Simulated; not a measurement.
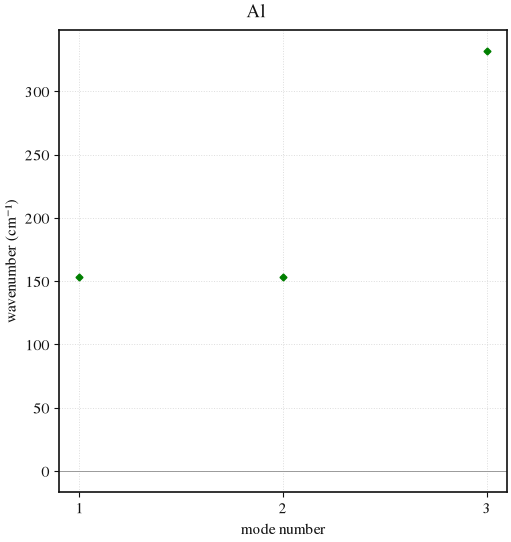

The plot gives the computed zone-centre optical phonon frequencies (the three acoustic modes are left out) for Al, space group P6_3/mmc (No. 194).

Starting cell:
```xyz
2
Lattice="2.8170 0.0000 0.0000 -1.4085 2.4396 0.0000 0.0000 0.0000 4.6366" Properties=species:S:1:pos:R:3 pbc="T T T"
Al    1.4085    0.8132    3.4774
Al    0.0000    1.6264    1.1591
```

Calculation: harmonic phonon frequencies at the zone centre with atoms at rest in the given cell, without the long-range term of polar modes, the three translations left out, imaginary frequencies are negative; plane waves with PAW datasets, Γ-centred k mesh. Level: PBE with D3(BJ), no spin polarisation.

```
       setting            value
   wave cutoff           420 eV
        k mesh         18×18×10
   occupations      Fermi–Dirac
smearing width          0.15 eV
      pressure            0 GPa
 phonon method  linear response
```

This calculation gives: highest mode 331.8 cm⁻¹ and lowest optical mode 153.0 cm⁻¹.

Now the cell is compressed by 3.3 % in volume, to 15.40 Å³/atom, with shape and atoms relaxed (pressure 3 GPa against 0). Predict the effect.

The highest mode rises from 331.8 to 353.8 cm⁻¹ (+6.6 %) and the lowest optical mode rises from 153.0 to 163.5 cm⁻¹ (+6.9 %). The shift of the highest mode amounts to a Grüneisen parameter of 1.90.

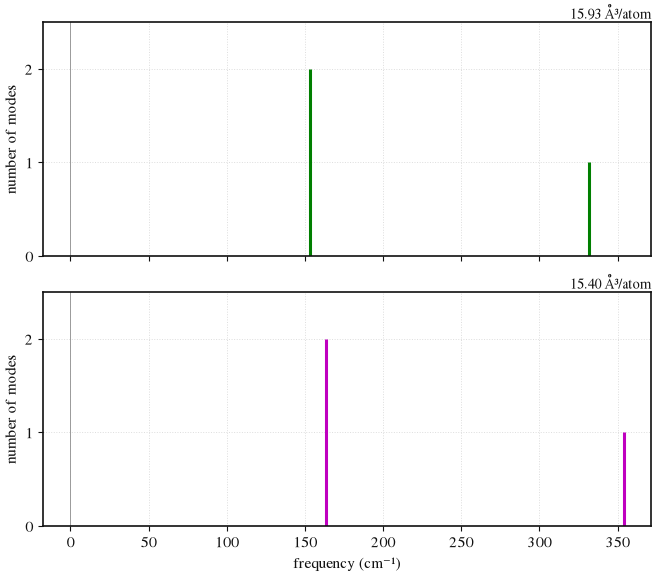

The two results together.

For both, limits of the calculation: metal sensitive to the k mesh.

Run times: of two timed runs behind this (PBE+D3(BJ) phonon), the shorter needed 18 s of wall time and the longer 19 s, on one thread of Intel Xeon Platinum 8488C (Sapphire Rapids). Launch command: `dft run input.yaml --threads 1 --pin off --max-ram 3072MiB --backend cpu --events-out ev --progress --plain --runs-dir out`. The hosts were shared with other jobs. The program was a development build.
